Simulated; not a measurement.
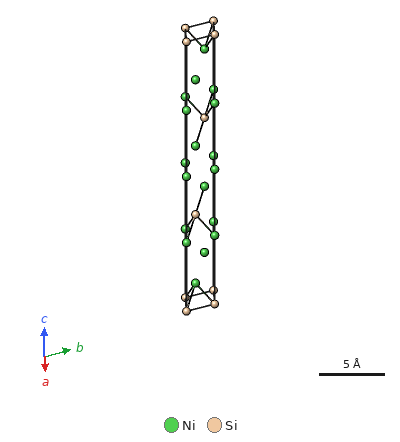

Figure 1. The structure (ball-and-stick view of the cell 3 times as large as that of the calculation, set on its symmetry axes, seen at an oblique angle). An atom can appear more than once, as a periodic image.

## Ni3Si: a failed or faulty run and its cure

System: Ni3Si (4 atoms in the cell).
Method of the first run: DFT, PBEsol, plane waves, PAW.

The structure derives from a Materials Project entry. Text and figures count atoms from 1; the logs count them from 0 in places.

**Input, the first run**
```yaml
crystal:
  lattice:
    - [1.2928041287, 0.7464008117, 7.661989331]
    - [-1.2928041287, 0.7464008117, 7.661989331]
    - [0.0, -1.4928016234, 7.661989331]
  atoms:
    - { symbol: Ni, position: [0.254733, 0.254733, 0.254733] }
    - { symbol: Ni, position: [0.5, 0.5, 0.5] }
    - { symbol: Ni, position: [0.745267, 0.745267, 0.745267] }
    - { symbol: Si, position: [0.0, 0.0, 0.0] }
hamiltonian:
  xc: pbesol
  pseudopotentials: { kind: paw }
kpoints:
  mp_grid: { grid: [12, 12, 12] }
scf:
  occupations: { method: fermi_dirac, width: 0.05 }
  max_iter: [1, 2]
output:
  forces: true
  stress: true
  eigenvalues: true
```

Command:
```bash
dft run input.yaml --threads 2 --pin off --max-ram 5632MiB --backend cpu --events-out ev --progress --plain --runs-dir out
```

Hardware: 2 threads of Arm Neoverse V2, 24 GiB of memory available, shared host.

**Output (the first run)**
```
Error: YAML parse error: error: line 18 column 13: expected string scalar
  --> <input>:18:13
   |
16 | scf:
17 |   occupations: { method: fermi_dirac, width: 0.05 }
18 |   max_iter: [1, 2]
   |             ^ expected string scalar
19 | output:
20 |   forces: true
   |
```

### What went wrong, and how is the input to be mended?

This input holds a deliberate fault: a value of the wrong type. The program refused the input: “YAML parse error: error: line 18 column 13: expected string scalar --> <input>:18:13 | 16 | scf: 17 | occupations: { method: fermi_dirac, width: 0.05 } 18 | max_iter: [1, 2] | ^ expected string scalar 19 | output: 20 | forces: true |”

A run of the same system that converges differs from this input as follows (lines with − go, lines with + come):
```diff
-  max_iter: [1, 2]
```

**Output, shortened to warnings, some set-up lines, iterations and results (the second run)**
```
Basis set: ecut = 420 eV, 889 PW (Γ), FFT grids on a1−a3, a2−a3, a3, exchange–correlation on 36×36×108 points (8 copies of the dense FFT grid, shifted against one another)
Symmetry: 12 space group operations
k-points: 189 of 1728
Initial density: superposition of atomic densities (neutral atoms: chi_scale 0, normalization atom), corrected by the library's trained network
[...]
SCF iter   1: F=—  HF=-18037.259368 eV  |F-HF|=—  |Δ(HF+E_count)|=         —  Δρ=4.53e-2  dr2=9.75e-1  ethr=1.77e-3  ⟨swp⟩=5.7  Hψ=25595  notcnv=0
SCF iter   2: F=—  HF=-18037.221011 eV  |F-HF|=—  |Δ(HF+E_count)|=   3.84e-2  Δρ=1.50e-2  dr2=1.63e-1  ethr=1.68e-3  ⟨swp⟩=2.0  Hψ=8959  notcnv=0  defer=69
SCF iter   3: F=—  HF=-18037.215062 eV  |F-HF|=—  |Δ(HF+E_count)|=   5.95e-3  Δρ=4.90e-3  dr2=2.76e-2  ethr=2.81e-4  ⟨swp⟩=1.6  Hψ=6709  notcnv=0  defer=76
SCF iter   4: F=—  HF=-18037.213961 eV  |F-HF|=—  |Δ(HF+E_count)|=   1.10e-3  Δρ=9.24e-4  dr2=1.38e-3  ethr=4.77e-5  ⟨swp⟩=1.0  Hψ=6541  notcnv=0  defer=76
SCF iter   5: F=—  HF=-18037.213875 eV  |F-HF|=—  |Δ(HF+E_count)|=   8.57e-5  Δρ=4.83e-4  dr2=1.50e-4  ethr=2.38e-6  ⟨swp⟩=1.5  Hψ=8319  notcnv=0  defer=76
SCF iter   6: F=—  HF=-18037.213847 eV  |F-HF|=—  |Δ(HF+E_count)|=   2.79e-5  Δρ=1.47e-4  dr2=1.39e-5  ethr=2.59e-7  ⟨swp⟩=2.3  Hψ=9835  notcnv=0  defer=76
SCF iter   7: F=—  HF=-18037.213852 eV  |F-HF|=—  |Δ(HF+E_count)|=   4.41e-6  Δρ=9.16e-5  dr2=6.16e-6  ethr=2.40e-8  ⟨swp⟩=2.1  Hψ=9650  notcnv=0  defer=76
SCF iter   8: F=—  HF=-18037.213851 eV  |F-HF|=—  |Δ(HF+E_count)|=   2.00e-7  Δρ=2.43e-5  dr2=2.76e-7  ethr=1.06e-8  ⟨swp⟩=1.0  Hψ=6540  notcnv=0  defer=76
SCF iter   9: F=-18037.213851 eV  HF=-18037.213851 eV  |F-HF|=9.96e-9  |Δ(HF+E_count)|=   8.91e-9  Δρ=4.76e-6  dr2=1.18e-8  ethr=1.72e-10  ⟨swp⟩=5.7  Hψ=24893  notcnv=0
SCF 1 converged in 9 iterations: F = -18037.213851 eV  dr2 = 1.18e-8
SCF converged after 9 iterations
Free energy (F): -18037.213851 eV
Harris-Foulkes:  -18037.213851 eV  (|F-HF|=9.96e-9)
Internal energy: -18037.176633 eV  (E = F + TS)
E sigma→0 (E₀):  -18037.195242 eV
Entropy (-TS):   -0.037218 eV (-9.305 meV/atom)
Fermi energy:    16.730404 eV
--- Per-component energies (eV) ---
  E_band       = -880.905661
  E_kinetic    = 896.125989
  E_local      = -12609.771745  (includes V_loc(G=0)·N_el)
  E_nonlocal   = 1936.884374
  E_hartree    = 5426.260355
  E_xc         = -310.831167
  E_vxc        = -378.391592  (∫ρ·V_xc dr)
  E_paw        = -5286.487859  (= ΣΔE_a)
  E_vpaw       = -1578.273341  (= ΣTr[D̂ρ^β])
  E_aug_tail   = 0.001434  (compensation charges beyond the density's cutoff)
  E_ewald      = -8089.981441
  E_core_change = 0.623427  (= ΣΔE_core)
  E_smearing   = -0.037218  (= −TS)
  E_closure    = 0.000000  (closes the sum)
  Σ components = -18037.213851   (vs F -18037.213851, Δ=0.00e0)
--- Forces (eV/Å), atoms counted from 1 ---
  atom   1  Ni     0.00000000    -0.00000000     0.05973451
  atom   2  Ni     0.00000000     0.00000000     0.00000000
  atom   3  Ni     0.00000000     0.00000000    -0.05973451
  atom   4  Si    -0.00000000     0.00000000     0.00000000
  max |Σ_I F_I| component: 4.21e-30 eV/Å
--- Stress (GPa, compression-positive) ---
       -6.055405       0.000000      -0.000000
        0.000000      -6.055405       0.000000
        0.000000       0.000000      -7.180333
  P = ⅓ Tr σ = -6.4304 GPa (-64.304 kbar)
```

**The two runs side by side**

| quantity | the first run | the second run |
| --- | --- | --- |
| outcome | refused | converged |
| free energy per atom (eV) | – | −4509.3035 |
| gap on the mesh (eV) | – | 0.00 |
| pressure (GPa) | – | −6.43 |
| volume per atom (Å³) | – | 11.09 |
| largest force (eV/Å) | – | 0.060 |
| SCF iterations | – | 9 |
| irreducible k-points | – | 189 |
| plane waves at Γ | – | 889 |

Notes on the second run: The run has no spin polarisation, so a magnetic state may lie lower. The cell is under a tension of 6.4 GPa at this level, so it is not at its equilibrium volume.
